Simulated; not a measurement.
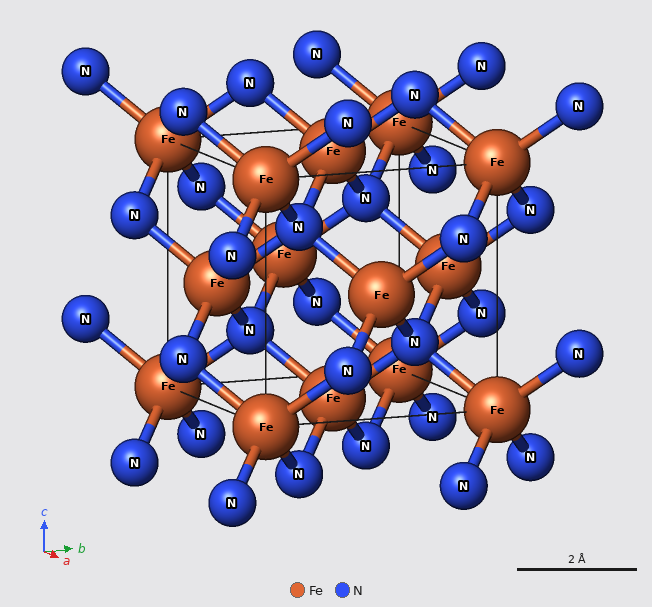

View slightly off an axis, drawn as a ball-and-stick model. The conventional unit cell is drawn as a box. Outside the box, the atoms bonded to those within are drawn. Cell: a = 4.22 Å, b = 4.22 Å, c = 4.22 Å, α = 90.00°, β = 90.00°, γ = 90.00°.

The initial geometry was a structure as deposited in the Crystallography Open Database. Earlier steps of the study may have refined or changed the cell and positions. The program was used for an electronic-structure calculation on it.

Question: Give a description of the structure.

Answer: The structure is one of FeN. Its lattice is face-centred cubic, its space group F-43m (No. 216). This arrangement goes by the name zinc blende (sphalerite type). Content of the cell: 4 Fe, 4 N (Z = 4). Fe bonds to four N in a tetrahedral arrangement at about 1.8 Å. N bonds to four Fe in a tetrahedral arrangement at about 1.8 Å. The bonds build a three-dimensional framework.

The numbers come from an electronic-structure code, DFT PBE, scalar-relativistic, plane waves, PAW, using a cutoff energy of 420 eV, k-points about 0.14 Å⁻¹ apart, Gaussian smearing of 0.1 eV, no spin polarisation (a spin-restricted run, not always the ground state).

Question: What is the band gap, if any?

Answer: No gap: in this calculation bands cross the Fermi level.

Question: Give the Bader charge of each element.

Answer: Fe +1.10 e; N -1.10 e.

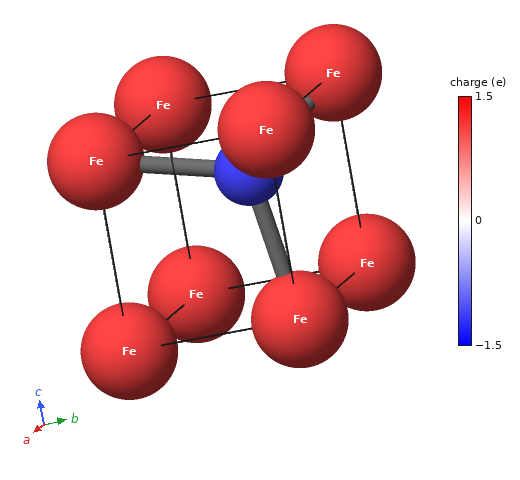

The atoms coloured by those charges. The run's cell of 2 atoms is drawn, so axes and origin can differ from the first picture.

Question: Is this an equilibrium geometry for the method given?

Answer: Yes. All forces vanish to within 0.01 eV/Å. The pressure is 0.0 GPa, close to zero.

The PBE single point behind this (2 atoms in its input) took 35 s on one thread of Arm Neoverse V1. Launch command: `dft run input.yaml --threads 1 --pin off --max-ram 2560MiB --backend cpu --events-out ev --progress --plain --runs-dir out`. The host was shared with other jobs. The program was a development build.
